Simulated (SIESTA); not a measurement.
System: SiO₂, space group Imma, 12 atoms in the primitive cell.

```cif
data_structure
_symmetry_space_group_name_H-M 'P 1'
_symmetry_Int_Tables_number 1
_cell_length_a 7.0305
_cell_length_b 7.0305
_cell_length_c 7.0305
_cell_angle_alpha 136.182
_cell_angle_beta 94.401
_cell_angle_gamma 101.638
_cell_volume 222.64
loop_
_atom_site_label
_atom_site_type_symbol
_atom_site_fract_x
_atom_site_fract_y
_atom_site_fract_z
_atom_site_occupancy
Si1 Si 0.26034 0.84494 0.41540 1
Si2 Si 0.07045 0.15506 0.91540 1
Si3 Si 0.73966 0.15506 0.58460 1
Si4 Si 0.92955 0.84494 0.08460 1
O1 O 0.50000 0.00000 0.50000 1
O2 O 0.00000 0.00000 0.00000 1
O3 O 0.79318 0.00000 0.29318 1
O4 O 0.20682 0.50000 0.20682 1
O5 O 0.20682 0.00000 0.70682 1
O6 O 0.79318 0.50000 0.79318 1
O7 O 0.86931 0.11931 0.75000 1
O8 O 0.13069 0.88069 0.25000 1
```

SIESTA; PBEsol, PseudoDojo 0.4 standard (PBEsol files), DZP (energy shift 0.003 Ry) basis, no spin polarisation, no spin-orbit coupling, 6×6×6 k mesh, Fermi-Dirac smearing of 0.05 eV.

What will the band structure look like? The path is Γ–X–L–T–W–R–X1–Z–Γ–Y–S–W|L1–Y|Y1–Z.

The material is gapped. The gap along this path is 6.64 eV and direct: both edges lie at Γ. At Z the top valence band lies only 0.03 eV lower. The top valence level at Γ is a single band, not degenerate (spin aside). The top valence band spans 0.4 eV and the lowest conduction band 1.7 eV. The direct gaps are 8.45 eV at X1, 6.64 eV at Γ and 7.70 eV at Y.

The basis of atomic orbitals isn't converged, which shifts gaps and empty levels. LDA, GGA and most meta-GGA functionals understate gaps. The cell is at 4 GPa in this functional. The usual form of SiO2 is α-quartz. In reduced coordinates of the cell that was run, X is (0.325, −0.325, −0.325), L is (0.292, −0.359, −0.292), T is (0, −0.5, 0), W is (−0.25, −0.25, −0.25), R is (0, 0, −0.5), X1 is (−0.325, 0.325, −0.675), Z is (−0.5, 0.5, −0.5), Y is (−0.466, −0.466, 0.466), S is (−0.5, 0, 0), L1 is (−0.292, −0.641, 0.292) and Y1 is (−0.534, 0.466, −0.466).

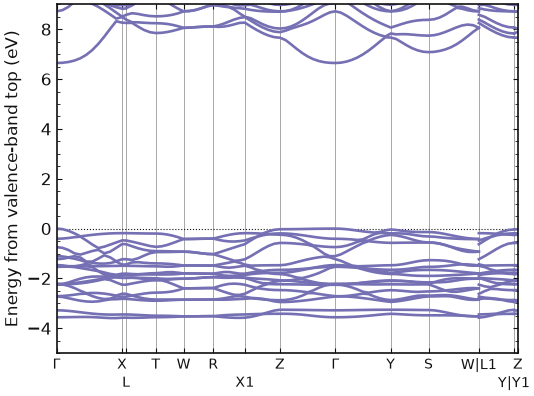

Band structure. Energies are counted from the top of the valence band.

Run time: a run of the PBEsol band structure behind this (12 atoms in its input) took 14 min on one thread of Intel Xeon at 2.5 GHz (Skylake/Cascade Lake). Launch command: `siesta < SiO2.fdf > SiO2.out 2>&1`. The host was shared, so the time is rough.
